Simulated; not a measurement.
Consider Ga$_{8}$As$_{7}$S (cell charge +1, with a compensating background) (cell with a defect).

```yaml
crystal:
  lattice:
    - [0.00000, 5.60338, -5.60338]
    - [5.60338, 5.60338, 0.00000]
    - [5.60338, 0.00000, -5.60338]
  atoms:
    - { symbol: Ga, position: [0.50267, 0.99527, 0.50111] }
    - { symbol: Ga, position: [0.50247, 0.49911, 0.50128] }
    - { symbol: Ga, position: [0.99935, 0.99607, 0.50695] }
    - { symbol: Ga, position: [0.99860, 0.49924, 0.50133] }
    - { symbol: Ga, position: [0.50817, 0.99586, 0.99810] }
    - { symbol: Ga, position: [0.50256, 0.49903, 0.99745] }
    - { symbol: Ga, position: [0.99953, 0.99583, 0.99793] }
    - { symbol: Ga, position: [0.99940, 0.50469, 0.99814] }
    - { symbol: S, position: [0.12660, 0.12308, 0.12529] }
    - { symbol: As, position: [0.12929, 0.62037, 0.12802] }
    - { symbol: As, position: [0.62407, 0.12569, 0.12780] }
    - { symbol: As, position: [0.62393, 0.62040, 0.12800] }
    - { symbol: As, position: [0.12939, 0.12595, 0.62247] }
    - { symbol: As, position: [0.12916, 0.62062, 0.62271] }
    - { symbol: As, position: [0.62390, 0.12582, 0.62263] }
    - { symbol: As, position: [0.62649, 0.62316, 0.62534] }
```

All numbers below come from DFT LDA, scalar-relativistic, plane waves, PAW.

> Predict the valence pseudo-density and electron localisation function between the atoms.

Ga–As (2.42 Å): ρ is about 0.52 e/Å³ halfway; the ELF peaks at about 0.80 between the atoms.
Ga–S (2.47 Å): ρ is about 0.43 e/Å³ halfway; the ELF peaks at about 0.90 in the valence shell of S, 0.8 Å from its nucleus, and is about 0.65 at the midpoint.

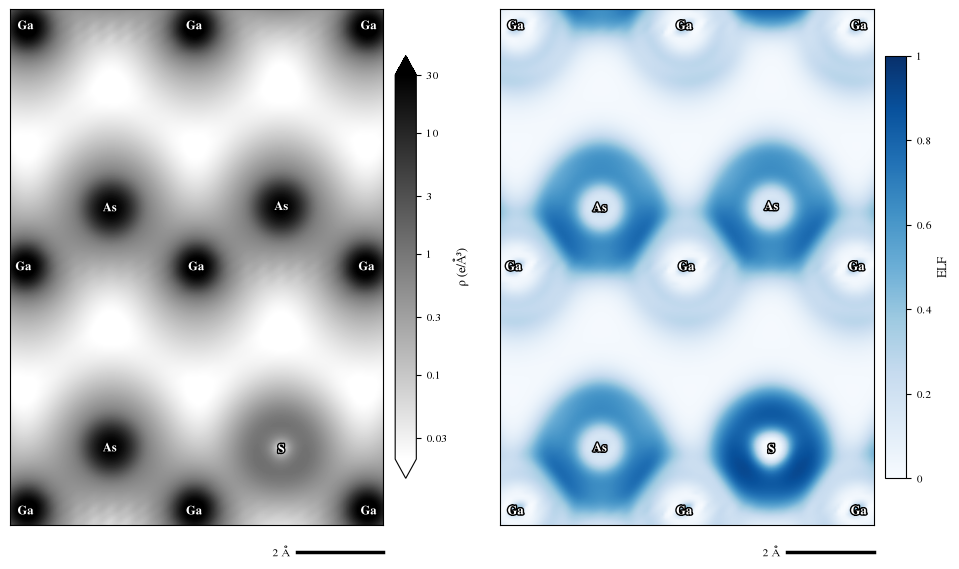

Computed valence pseudo-density and electron localisation function on the (011̄) plane of the calculation cell, in this order. 

Time and hardware: the LDA relaxation behind this (16 atoms in its input) took 86 s of wall time on 4 threads of Intel Xeon at 2.1 GHz (Emerald Rapids), with a peak memory of 1.4 GiB. Launch command: `dft run input.yaml --threads 4 --pin off --max-ram 8192MiB --backend cpu --events-out ev --progress --plain --runs-dir out`. The host was shared, and the program was a development build.
